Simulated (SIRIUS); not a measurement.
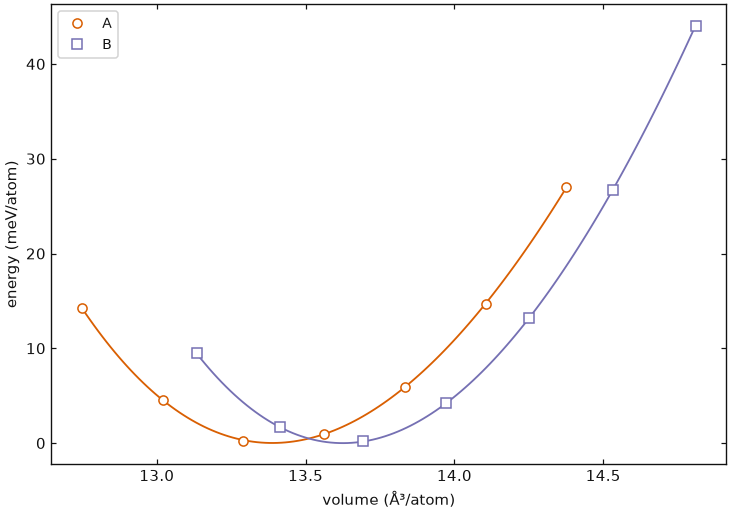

The figure compares two calculations of the energy against volume, each curve from its own zero. The first is for VS, space group P6_3/mmc (No. 194).

The cell holds 4 atoms.

Computed with SIRIUS 7.12.0: all-electron LAPW DFT, collinear spins; energies at scaled volumes of the given cell, shape and fractions fixed, counted from the fit's minimum, third-order Birch-Murnaghan fit. Level: PBE, collinear spin.

```tsv
setting	value
k mesh	9×9×5
occupations	Fermi–Dirac
smearing width	0.05 eV
potentials	all electron FP LAPW
program settings	basis apw+lo standard, gk cutoff 3.93 1/bohr, pw cutoff 20 1/bohr
```

In the second, V is replaced by Ni on all its sites, which gives NiS in the same structure.

> Which of A and B is the second calculation, and what did the change do?

A. The equilibrium volume falls from 13.62 to 13.39 Å³/atom (−1.7 %) and the bulk modulus falls from 160 to 136 GPa (−15 %).

For both, limits of the calculation: shape and atomic fractions are frozen while scaling, which makes layered, chain and framework solids too stiff.

V0 and the bulk modulus come from third-order Birch–Murnaghan fits.

Two timed runs behind this (PBE equation of state; inputs of 4 atoms) needed 22 min of wall time each, on 2 threads of Arm Neoverse V1 or Arm Neoverse V2. The hosts were shared, so the times are rough.
